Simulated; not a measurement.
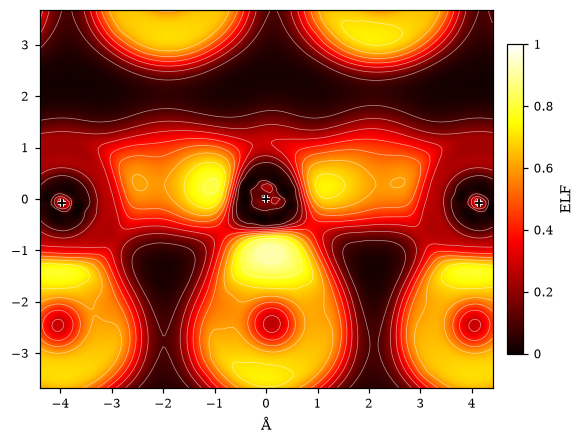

The ELF on a plane through atoms (crosses mark nuclei in the plane).

Theory: DFT r2SCAN, scalar-relativistic, plane waves, PAW.

Candidates:
A. TiAl, a = 4.41 Å, b = 4.58 Å, c = 3.18 Å, α = 90.00°, β = 90.00°, γ = 90.00°. Space group Cmmm; a structure from a database of computed crystals, not necessarily the ambient phase; changed on purpose from its base cell (strain +0.0375 x Voigt [0, 0, 0, 0, 0, 1], atoms carried along); computed without spin polarisation.
B. AlGaAs₂, a = 4.01 Å, b = 4.08 Å, c = 6.97 Å, α = 105.05°, β = 91.17°, γ = 119.16°. Space group P1; a structure from a database of computed crystals, not necessarily the ambient phase; changed on purpose from its base cell (all atoms moved at random, sigma 0.05 A a component, cell strained at random, sigma 0.03); not relaxed (largest force 1.2 eV/Å); computed pressure about −2 GPa in this cell.

Which system is this?

Answer. Candidate B: AlGaAs₂ on the (111) plane of the conventional cell, which holds Al and Ga.

Timing: of two timed runs behind this (r2SCAN single point; inputs of 2 to 4 atoms), the shorter took 66 s of wall time and the longer 2.5 min, on one thread of Intel Xeon at 2.5 GHz (Skylake/Cascade Lake). The hosts were shared with other jobs. The program was a development build.
